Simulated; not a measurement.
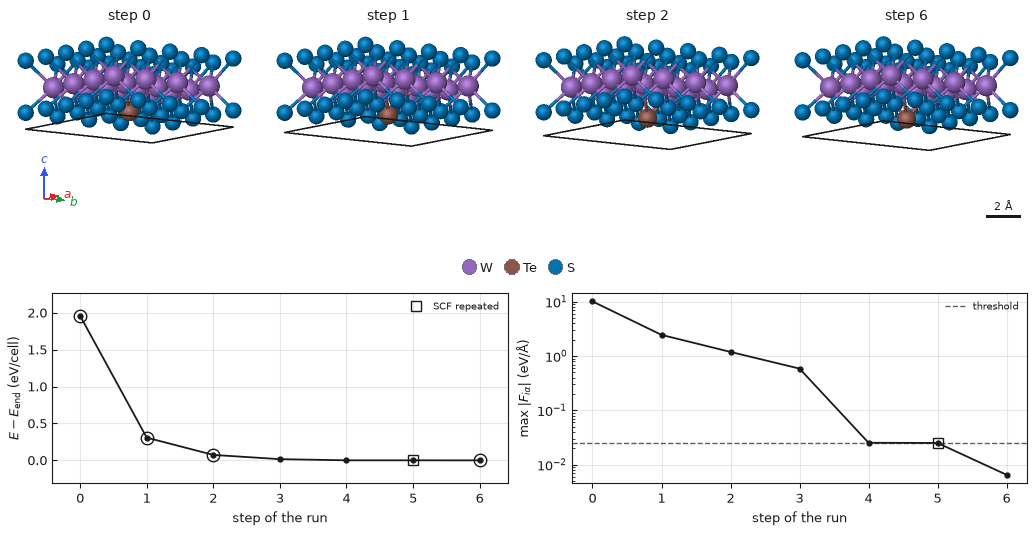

Frames of a relaxation of a defect cell of composition TeW₁₆S₃₁, marked on the history of the run. Style: ball-and-stick. Shown: the cell of the calculation, outlined in the plane, without the vacuum (origin shifted), from a free direction.

Case: Te on a S site (i), charge +0, atoms relaxed at the host's cell.

These are results of an electronic-structure code, DFT PBE+D3(BJ), scalar-relativistic, plane waves, PAW, not measurements. Settings: plane-wave cutoff 420 eV; k-point mesh 2 × 2 × 2; occupations gaussian; smearing width 0.01 eV; no spin polarisation; atoms relaxed in a fixed cell; force threshold 0.025 eV/Å; at most 45 steps.

### What happens along the run?

The Te atom moves most relative to the layer's centre: 0.45 Å along the normal (−c). Largest moves by element: Te 0.45 Å, S 0.09 Å, W 0.05 Å. The cell doesn't change. Among the contacts that change: S–Te 3.152 → 3.513 Å, Te–W 2.411 → 2.723 Å, W–W 3.160 → 3.216 Å, W–W 3.160 → 3.140 Å. Bond angles that change, for instance: W–Te–W 81.9° → 72.4°, Te–W–S 81.6° → 86.3°, Te–W–S 81.9° → 78.0°. The energy falls by 1.958 eV per cell of the calculation in 5 accepted moves (6 points after the start). Largest force component: 10 eV/Å at the start, 0.0065 eV/Å at the end. 1 step only repeated the SCF at the same geometry. From step 0 to 1: the Te atom moves most (0.19 Å), energy −1.650 eV per cell of the calculation. From step 1 to 2: the Te atom moves most (0.20 Å), energy −0.234 eV per cell of the calculation. From step 2 to 6: the Te atom moves most (0.06 Å), energy −73.6 meV per cell of the calculation.

```
step  E − E(0), meV/atom  largest force component, eV/Å                         note
   0                0.00                        10.1697                             
   1              -34.38                         2.4607                             
   2              -39.26                         1.1933                             
   3              -40.45                         0.5886                             
   4              -40.78                         0.0253                             
   5              -40.78                         0.0251  same geometry, SCF repeated
   6              -40.79                         0.0065
```

Cost: a run of the PBE+D3(BJ) relaxation behind this (48 atoms in its input) took 5.5 min (wall time) on 4 threads of Arm Neoverse V2, with a peak memory of 4.2 GiB. The command was `dft run input.yaml --threads 4 --pin off --max-ram 6144MiB --backend cpu --events-out ev --progress --plain --runs-dir out`. The machine was shared, and the program was a development build.
